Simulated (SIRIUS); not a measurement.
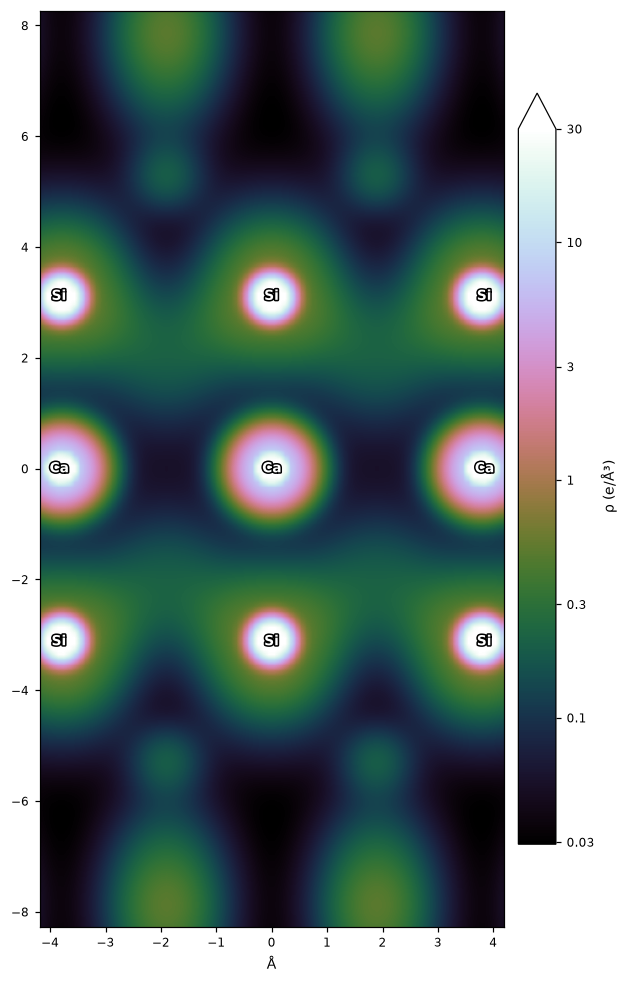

CaSi2. Total electron density on the (100) plane of the conventional cell.

Space group R-3m; a structure from a database of computed crystals, not necessarily the ambient phase.

Theory: SIRIUS, SIRIUS Kohn-Sham DFT of a periodic cell, PBE, spin-orbit coupling, all-electron FP-LAPW.

```cif
data_structure
_symmetry_space_group_name_H-M 'P 1'
_symmetry_Int_Tables_number 1
_cell_length_a 3.8383
_cell_length_b 3.8383
_cell_length_c 15.8355
_cell_angle_alpha 90.000
_cell_angle_beta 90.000
_cell_angle_gamma 120.000
_cell_volume 202.04
loop_
_atom_site_label
_atom_site_type_symbol
_atom_site_fract_x
_atom_site_fract_y
_atom_site_fract_z
_atom_site_occupancy
Ca1 Ca 0.00000 0.00000 0.00000 1
Ca2 Ca 0.66667 0.33333 0.33333 1
Ca3 Ca 0.33333 0.66667 0.66667 1
Si1 Si 0.00000 0.00000 0.19684 1
Si2 Si 0.66667 0.33333 0.53017 1
Si3 Si 0.33333 0.66667 0.86351 1
Si4 Si 0.66667 0.33333 0.13649 1
Si5 Si 0.33333 0.66667 0.46983 1
Si6 Si 0.00000 0.00000 0.80316 1
```

**Interpret the plot.**

- The plane passes through Ca and Si nuclei.
- Ca–Si (3.12 Å): the density is about 0.13 e/Å³ at the midpoint.
- Between the atoms the lowest density in this plane is 0.03 e/Å³.

Time and hardware: the PBE band structure with spin-orbit coupling behind this (3 atoms in its input) needed 2.4 min of wall time on one thread of Arm Neoverse V2. The host was shared with other jobs.
